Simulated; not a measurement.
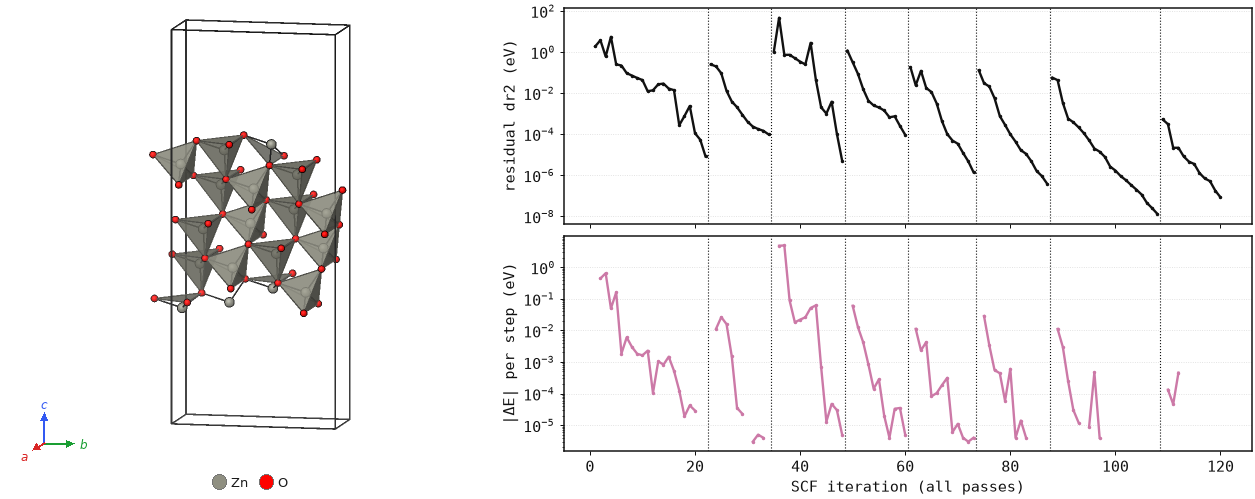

Beside the plot: the structure.

The plot shows the SCF iterations of a calculation: density residual dr2, step-to-step change of the Harris–Foulkes energy. Each stretch between dotted lines is the SCF of one geometry step of a relaxation. Energy differences below 3 × 10⁻⁶ eV aren't drawn. The starting density is a sum of atomic densities corrected by a trained network.

The run: ZnO (slab, 36 atoms in the cell), by DFT PBEsol, scalar-relativistic, plane waves, PAW; cutoff 420 eV, 8×3×1 k-mesh, Gaussian smearing of 0.05 eV.

How did this run end?

Answer. Converged, in 120 iterations in all. There are 8 passes, of 22, 12, 14, 12, 13, 14, 21 and 12 iterations. In pass 1, the residual falls unevenly and jumps up by a factor of two or more 4 times on the way down. The relaxation met its thresholds.

Time and hardware: the PBEsol relaxation behind this (36 atoms in its input) took 33 min of wall time on 4 threads of Intel Xeon at 2.5 GHz (Skylake/Cascade Lake), with a peak memory of 4.3 GiB. The host was shared, and the program was a development build.
